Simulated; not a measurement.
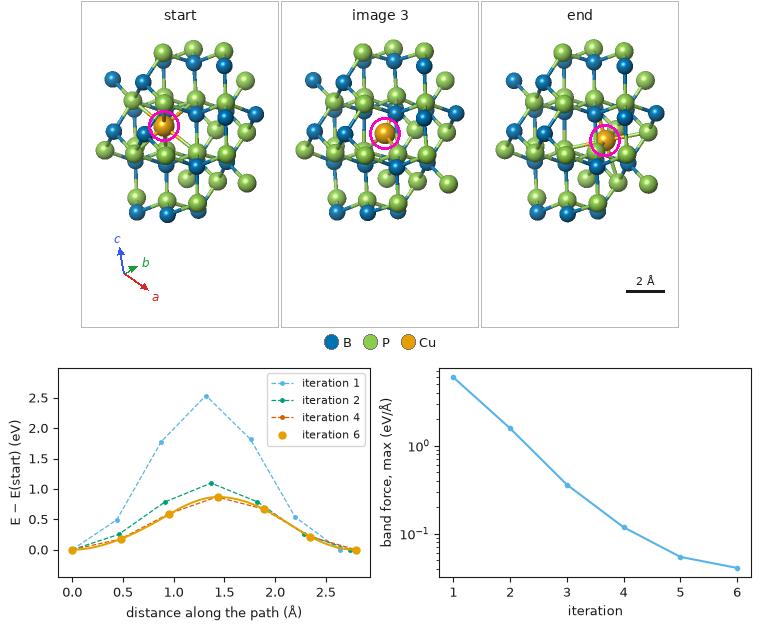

NEB run on a defect cell of composition CuB16P16 (33 atoms in the cell). Images are numbered from 0 (start) to 6 (end). The plot follows the band through its iterations. Style: ball-and-stick. Shown: the atoms within 4.9 Å of the middle of the path, slightly off an axis. The moving atom is ringed, with any periodic copies. Bonds to atoms that aren't drawn are left out.

Theory: DFT PBE, scalar-relativistic, plane waves, PAW. Settings: plane-wave cutoff 420 eV; k-point mesh 2 × 2 × 2; Gaussian smearing 0.02 eV; 5 movable images; climbing image.

Did the band converge, and can the barrier be trusted?

Answer. The run is converged, with reservations. The band converged in 6 iterations. The largest component of the band force went from 6 to 0.041 eV/Å. The climbing image converged on the top of the path. Its curvatures weren't checked. The first iteration put the highest image at 2.54 eV. The two ends have the same energy, and the highest point, image 3, lies 0.87 eV above the start.

Limits of the set-up: the k-point mesh is coarse for a cell with partly filled bands; the periodic images lie only 7.7 Å apart, so the values are limited by the cell's size.

A run of the PBE path search behind this (33 atoms in its input) took 4.9 min on 4 threads of Arm Neoverse V1, with a peak memory of 2 GiB. Command: `dft run input.yaml --threads 4 --pin off --max-ram 10240MiB --backend cpu --events-out ev --progress --plain --runs-dir out`. The host was shared with other jobs. The program was a development build.
